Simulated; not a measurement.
The input:

```
crystal:
  lattice:
    - [0.0, 3.4472943324, 3.4472943324]
    - [3.4472943324, 0.0, 3.4472943324]
    - [3.4472943324, 3.4472943324, 0.0]
  atoms:
    - { symbol: Sc, position: [0.0, 0.0, 0.0] }
    - { symbol: Sc, position: [0.25, 0.25, 0.25] }
    - { symbol: Co, position: [0.625, 0.625, 0.625], spin: 3.0 }
    - { symbol: Co, position: [0.125, 0.625, 0.625], spin: 3.0 }
    - { symbol: Co, position: [0.625, 0.625, 0.125], spin: 3.0 }
    - { symbol: Co, position: [0.625, 0.125, 0.625], spin: 3.0 }
basis:
  ecutwfc: 500
kpoints:
  mp_grid: { grid: [10, 10, 10] }
  band_path:
    path:
      - [[0.0, 0.0, 0.0], [0.5, 0.0, 0.5], [0.625, 0.25, 0.625]]
      - [[0.375, 0.375, 0.75], [0.0, 0.0, 0.0], [0.5, 0.5, 0.5], [0.5, 0.25, 0.75], [0.5, 0.0, 0.5]]
    npoints: 14
hamiltonian:
  xc: r2scan
scf:
  occupations: { method: gaussian, width: 0.1 }
  n_extra_bands: 15
output:
  forces: true
  stress: true
  eigenvalues: true
  populations: true
  dos: { projected: true, de: 0.02, nscf_kmesh: { grid: [12, 12, 12] } }
  bader: true
  write_density: true
  write_potential: true
  elf: true
  volumetric_format: npy
magnetization:
  spin_polarized: true
```

Launched with:
```bash
dft run input.yaml --threads 1 --pin off --max-ram 2560MiB --backend cpu --events-out ev --progress --plain --runs-dir out
```

What will the band structure and density of states look like? The path is Γ–X–U|K–Γ–L–W–X.

A metal: bands cross the Fermi level along this path. The density of states at the Fermi level isn't well fixed here: it changes fast, and within 0.3 eV it runs from 3 to 8 per eV and cell. By projected weight, the states within 0.3 eV of the Fermi level are Co 3d (80 %) and Sc 3d (15 %). The two spin channels differ: the cell has a net moment of 4.2 μB, with spin up in the majority. Local moments are larger (8.1 μB in all) and partly cancel.

The run may have settled in a state above the lowest, so this need not be the ground state.

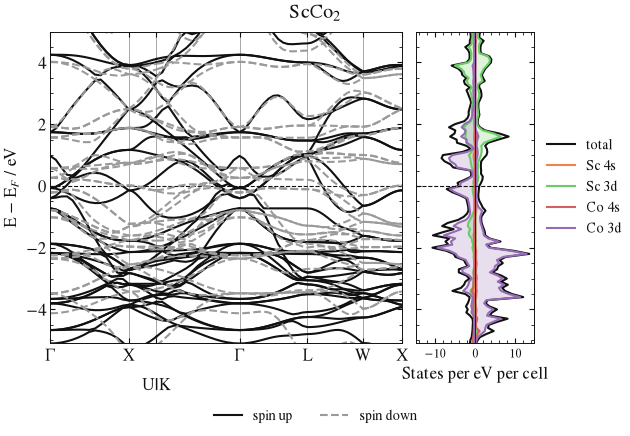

Band structure and density of states. Energies are counted from the Fermi level. The partial curves are projected on Löwdin-orthogonalised atomic shells. Spin-down states are drawn negative.

Run time: the r2SCAN single point behind this (6 atoms in its input) took 4.8 min on one thread of Intel Xeon Platinum 8375C (Ice Lake), with a peak memory of 0.93 GiB. The host was shared, and the program was a development build.
